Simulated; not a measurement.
BaTiB2O6. A set of calculations on one system.

Space group R-3; not relaxed (largest force 0.8 eV/Å); the calculation finds a residual pressure of about 7 GPa at this fixed cell. Effective Hubbard U: 4.0 eV on Ti d.

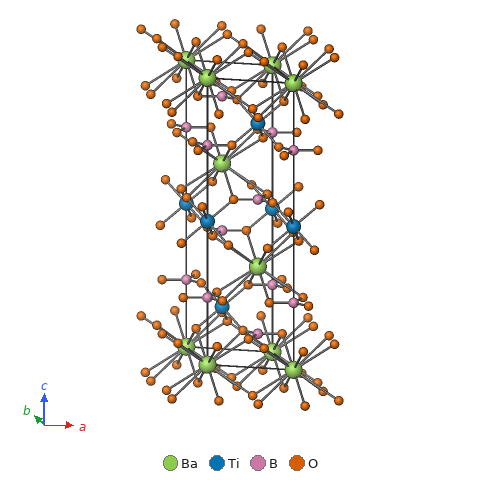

The conventional cell.

Input file:

```
crystal:
  lattice:
    - [-2.51025, 4.3478805397, 0.0]
    - [-5.0205, 0.0, 0.0]
    - [-2.51025, 1.4492935132, 5.4614666667]
  atoms:
    - { symbol: Ba, position: [0.0, 0.0, 0.0] }
    - { symbol: Ti, position: [0.5, 0.5, 0.5] }
    - { symbol: B, position: [0.2342, 0.2342, 0.2974] }
    - { symbol: B, position: [0.7658, 0.7658, 0.7026] }
    - { symbol: O, position: [0.3636, 0.9233, 0.2905] }
    - { symbol: O, position: [0.4226, 0.3636, 0.2905] }
    - { symbol: O, position: [0.9233, 0.4226, 0.2905] }
    - { symbol: O, position: [0.6364, 0.0767, 0.7095] }
    - { symbol: O, position: [0.5774, 0.6364, 0.7095] }
    - { symbol: O, position: [0.0767, 0.5774, 0.7095] }
basis:
  ecutwfc: 420
  fft_grid_basis: typed
kpoints:
  mp_grid: { grid: [6, 6, 6] }
hamiltonian:
  xc: pbe
  hubbard: { sites: [{ species: Ti, l: d, u_eff: 4.0 }] }
  pseudopotentials: { kind: paw }
scf:
  occupations: { method: gaussian, width: 0.05 }
output:
  forces: true
  stress: true
  eigenvalues: true
  bader: true
  write_density: true
  volumetric_format: npy
  elf: true
```

Run with:

```sh
dft run input.yaml --threads 2 --pin off --max-ram 4096MiB --backend cpu --events-out ev --progress --plain --runs-dir out
```

The picture shows the conventional cell (a = 5.02 Å, b = 5.02 Å, c = 16.38 Å, α = 90.00°, β = 90.00°, γ = 120.00°).

Level of theory: DFT PBE+U, scalar-relativistic, plane waves, PAW.

Core electrons are frozen (PAW), so the maps are meaningful between the atoms, not at the nuclei.

### 1. Bonding charge

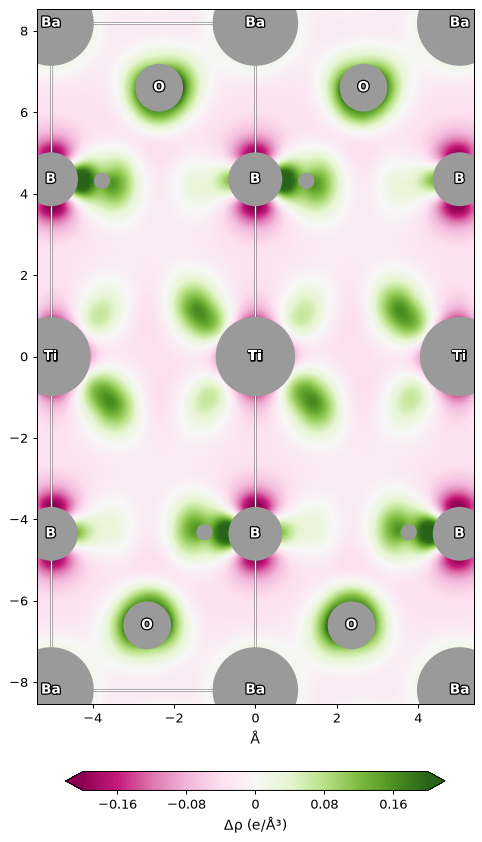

Deformation density (self-consistent density less superposed neutral spherical atoms): a map on the (100) plane of the conventional cell, with grey discs over the atomic cores. Cores are masked to 1.0 Å (Ba), 1.0 Å (Ti), 0.7 Å (B) and 0.6 Å (O).

What does the deformation density say about the bonding?

B–O (1.37 Å): Δρ is +0.52 e/Å³ at the midpoint (inside or at the edge of a masked core, so read it with care) (this contact isn't in the plane drawn).
O–Ti (1.92 Å): Δρ is +0.1 e/Å³ at the midpoint (inside or at the edge of a masked core, so read it with care) (this contact isn't in the plane drawn).
Ba–O (2.85 Å): Δρ is about zero at the midpoint, so little or no bond charge builds up halfway.
B–Ba (3.32 Å): Δρ is −0.02 e/Å³ at the midpoint, so little or no bond charge builds up halfway (this contact isn't in the plane drawn).
Over the whole cell, outside the masked cores, the largest gain lies in the shortest B–O contact, between the masked cores, and the largest loss lies at the edge of the masked core of B.
The rearranged charge, half the integral of |Δρ|, is about 0.28 e an atom.
Bader charges: Ba +1.65, Ti +2.47, B +2.35 and O −1.47 e.

### 2. One group of states

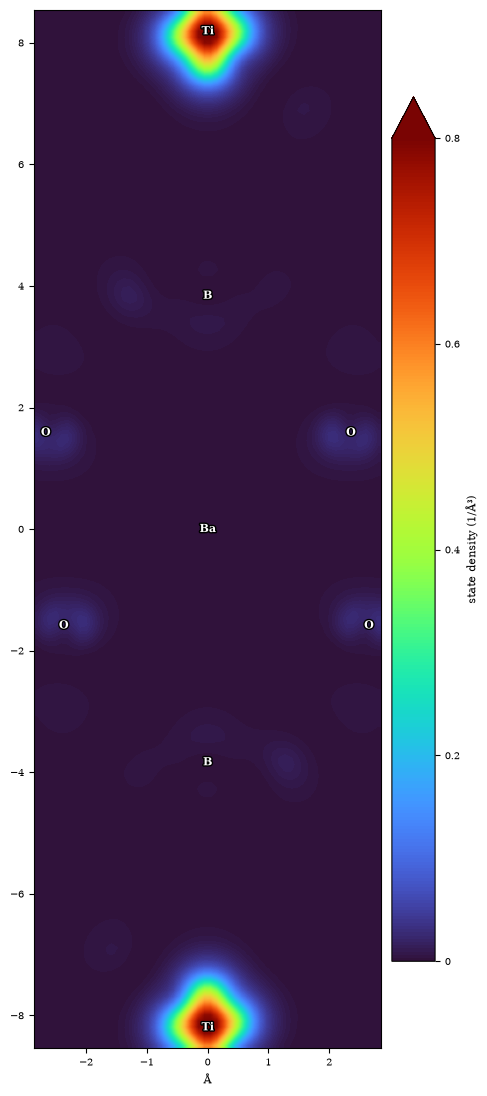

Density of the Kohn–Sham states from +3.0 to +3.8 eV about the valence-band maximum (a separate group of bands), scaled to one electron a cell: a map on the (100) plane of the conventional cell.

Describe these states.

Löwdin projections on the PAW files' atomic orbitals give Ti 3d (85 %) and O 2p (15 %). In space (atomic cells sized by Bader volumes) the density divides as Ti about 65 %, O about 30 %, Ba little and B little. It nearly vanishes midway along the shortest O–Ti contact. The group holds 6 electrons when full, in the cell of the calculation (10 atoms). Little of the density lies between the atoms' surroundings.

### 3. Doping

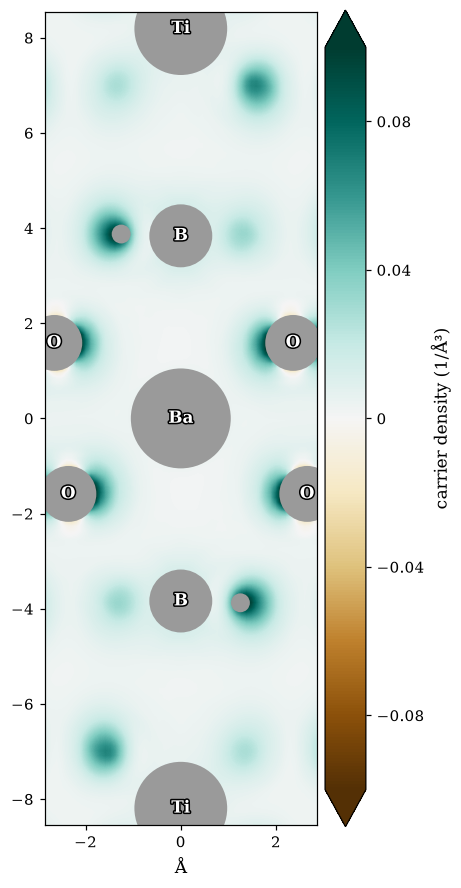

Where the hole sits when 0.5 electron is taken from the 10-atom cell of the calculation (uniform compensating background, atoms fixed); the change of density for each carrier, counted positive where the carrier is: a map on the (100) plane of the conventional cell, with grey discs over the atomic cores. Cores are masked to 1.0 Å (Ba), 1.0 Å (Ti), 0.7 Å (B) and 0.6 Å (O).

Describe the change of density.

Summed over atomic cells sized by the Bader volumes, the hole divides as O about 85 %, Ba about 10 %, Ti little and B little; the most favoured element is O, which fills 70 % of the volume.
- Over the whole cell, outside the cores, it is densest at the edge of the masked core of O.
- The counter-flow of charge adds up to under 0.1 e for each carrier.
- These are shares of the net change, screening included; the states that take the carrier can be more concentrated.

### 4. Change of volume

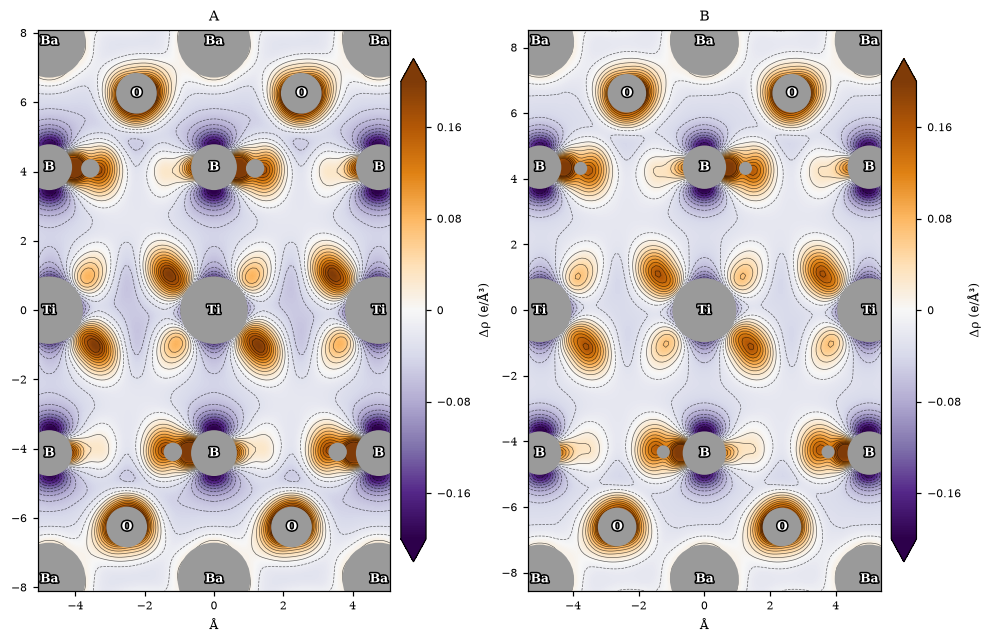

BaTiB2O6: deformation density on the (100) plane of the conventional cell at two volumes, with the same fractional coordinates and one colour scale. Grey discs cover the cores.

Which panel is the larger cell, by how much, and what changes?

B is the larger cell: A has 85 % of the volume of B. From B to A, Ba–O goes from 2.85 to 2.70 Å, and Δρ at its midpoint from about zero to +0.007 e/Å³. The pressure is 7 GPa in B and 49 GPa in A. Bader charges in B: Ba +1.65, Ti +2.47, B +2.35 and O −1.47 e; in A: Ba +1.62, Ti +2.45, B +2.38 and O −1.47 e. The rearranged charge is 0.28 e an atom in B and 0.28 e in A. The scaled cell isn't relaxed: forces reach 2.3 eV/Å.

### 5. Putting it together

The hole favours O (85 % of it on 70 % of the volume), in line with the top of the valence band, which is mainly O 2p. A carrier enters the states at the band edge, and screening then spreads part of it over the cell. The two pressures give a mean stiffness −ΔP/Δln V of about 255 GPa over this range, with the atoms held at their fractional positions.

Run times: 87 s (base cell), 17 s (state densities), 87 s (hole) and 98 s (scaled cell), on 2 threads of Arm Neoverse N1 (shared host).
